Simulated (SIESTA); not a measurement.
**Energy of Al₂Cu along an even scaling of the cell**

System: Al₂Cu (P4/mmm, 3 atoms in the cell).
Method: Kohn-Sham DFT of a periodic cell, LDA, PseudoDojo 0.4 standard, converted to PSML, no spin polarisation (SIESTA 5.4.2).

The 7 runs differ only in the geometry, by an even scaling of the cell at fixed fractional positions. The structure derives from a Materials Project entry.

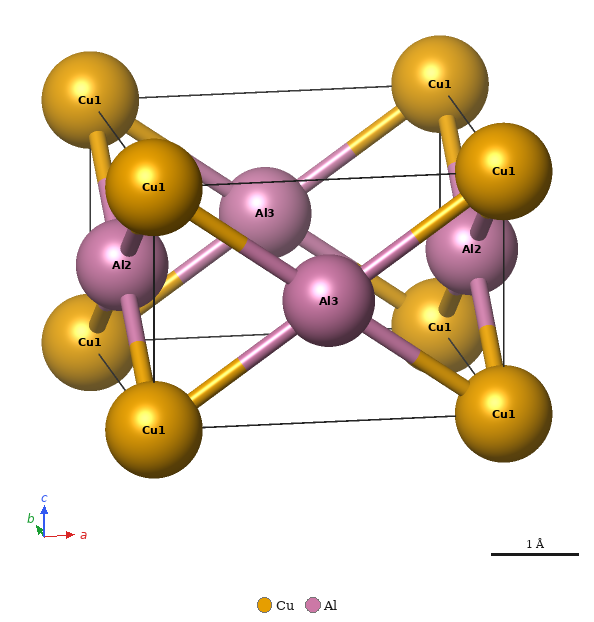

Figure 1. The structure of run 4 (ball-and-stick view of the cell of the calculation, seen slightly off an axis; atoms are numbered from 1 in the order of the input). An atom can appear more than once, as a periodic image.

## Input of run 4
```
SystemName                      Al2Cu
SystemLabel                     Al2Cu
NumberOfSpecies                 2
NumberOfAtoms                   3
%block ChemicalSpeciesLabel
  1  29 Cu
  2  13 Al
%endblock ChemicalSpeciesLabel

LatticeConstant                 1.0 Ang
%block LatticeVectors
     4.1051820000     0.0000000000     0.0000000000
     0.0000000000     4.1051820000     0.0000000000
     0.0000000000     0.0000000000     2.8913130000
%endblock LatticeVectors
AtomicCoordinatesFormat         Fractional
%block AtomicCoordinatesAndAtomicSpecies
     0.0000000000     0.0000000000     0.0000000000  1  Cu
     0.0000000000     0.5000000000     0.5000000000  2  Al
     0.5000000000     0.0000000000     0.5000000000  2  Al
%endblock AtomicCoordinatesAndAtomicSpecies

%block kgrid.MonkhorstPack
    7   0   0  0.0
    0   7   0  0.0
    0   0   9  0.0
%endblock kgrid.MonkhorstPack
XC.Functional                   LDA
XC.Authors                      PW92
PAO.BasisSize                   DZP
PAO.EnergyShift                 0.003 Ry
Mesh.Cutoff                     800 Ry
OccupationFunction              FD
ElectronicTemperature           0.05 eV
MaxSCFIterations                120
SCF.MustConverge                false
SCF.Mixer.Method                Pulay
SCF.Mixer.Weight                0.25
SCF.Mixer.History               8
SCF.DM.Tolerance                5.0e-05
SCF.H.Tolerance                 1.0e-03 eV
WriteForces                     true
Charge.Mulliken                 end
BandLinesScale                  ReciprocalLatticeVectors
%block BandLines
    1    0.000000   0.000000   0.000000  \Gamma
    7    0.000000   0.500000   0.000000  X
    7    0.500000   0.500000   0.000000  M
   10    0.000000   0.000000   0.000000  \Gamma
   10    0.000000   0.000000   0.500000  Z
    7    0.000000   0.500000   0.500000  R
    7    0.500000   0.500000   0.500000  A
   10    0.000000   0.000000   0.500000  Z
    1    0.000000   0.500000   0.000000  X
   10    0.000000   0.500000   0.500000  R
    1    0.500000   0.500000   0.000000  M
   10    0.500000   0.500000   0.500000  A
%endblock BandLines
%block PAO.Basis
  Cu 5
  n=3 0 2
    2.379 0.000
  n=4 0 2
    7.181 0.000
  n=3 1 2
    2.662 0.000
  n=4 1 1
    7.181
  n=3 2 2
    4.908 0.000
%endblock PAO.Basis
```

Command:
```bash
siesta < Al2Cu.fdf > Al2Cu.out 2>&1
```

Run 5 has the same physical settings and fractional positions; its lattice vectors (Å) are:
```
   4.132369    0.000000    0.000000
   0.000000    4.132369    0.000000
   0.000000    0.000000    2.910461
```

## Results, with one run withheld

| run | volume per atom (Å³) | free energy per atom, from the lowest run given (meV) | pressure (GPa) |
| --- | --- | --- | --- |
| 1 | 15.267 | 0.00 | 0.43 |
| 2 | 15.592 | 1.35 | −1.69 |
| 3 | 15.917 | 6.77 | −3.61 |
| 4 | 16.242 | 15.89 | −5.29 |
| 5 | 16.567 | ? | ? |
| 6 | 16.892 | 43.29 | −8.10 |
| 7 | 17.216 | 60.91 | −9.22 |

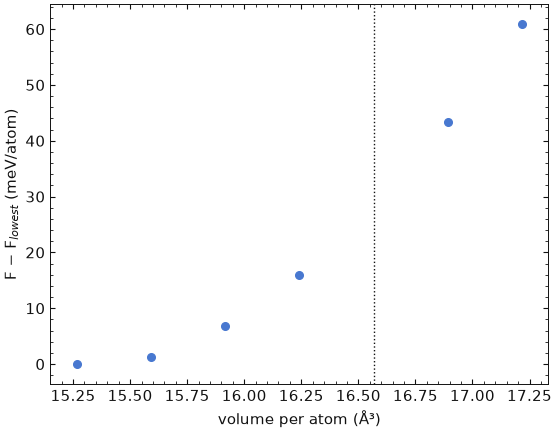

Figure 2. Free energy per atom of the runs given; the dotted line marks run 5.

Estimate the energy of run 5 from the others.

A cubic polynomial in V^(−2/3) (the Birch–Murnaghan form), fitted to the 6 runs given, misses them by at most 0.02 meV per atom. With x = V^(−2/3) − 0.15643 Å⁻², it reads F = 13.348 − 4748.5 x + 4.1418e+05 x² + 9.7472e+05 x³ (meV per atom). At run 5 it gives 28.16 meV per atom, and the run itself gives 28.15. The slope of the fit gives a pressure −dF/dV of −6.79 GPa there, and the run prints −6.77 GPa. The fit has its minimum at 15.329 Å³ per atom, where V d²F/dV² gives 105 GPa. Cell shape and fractional positions are held, so this is the stiffness under even scaling; the relaxed bulk modulus wasn't computed.

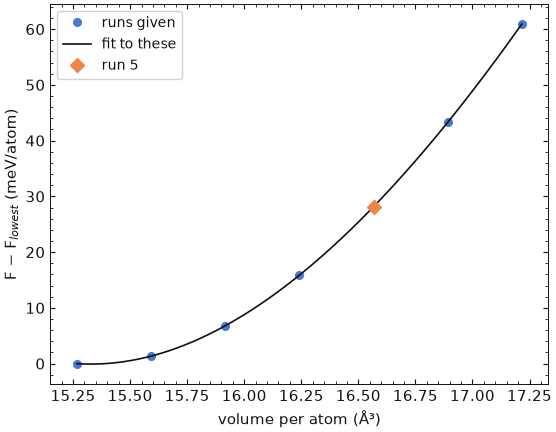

Figure 3. The fit and the withheld run.

## Some lines of the output (run 5)
```
[...]
outcell: Cell volume (Ang**3)        :     49.7004
stepf: Fermi-Dirac step function
siesta: Etot    =     -5190.809037
siesta: FreeEng =     -5190.832521
        iscf     Eharris(eV)        E_KS(eV)     FreeEng(eV)     dDmax    Ef(eV) dHmax(eV)
siesta: E_KS(eV) =            -5283.5046
siesta: E_KS - E_eggbox =     -5283.5046
siesta: Etot    =     -5283.504642
siesta: FreeEng =     -5283.517490
siesta:         Fermi =      -4.784130
siesta: Cell volume =         49.700426 Ang**3
    Orbital volume contribution        =           4.458016 eV
```

Notes: Points of doubt noted for this run: mulliken charges mean little with such far-reaching orbitals. With a small basis of atomic orbitals these values can differ much from converged plane-wave results.

Wall-clock times with 3 atoms in the input: LDA band structure, 3.1 min; LDA single point (6 runs), 3 to 3.5 min each. They ran on one thread of Arm Neoverse V1. This isn't a like-for-like benchmark. The hosts were shared with other jobs, which can slow a run.
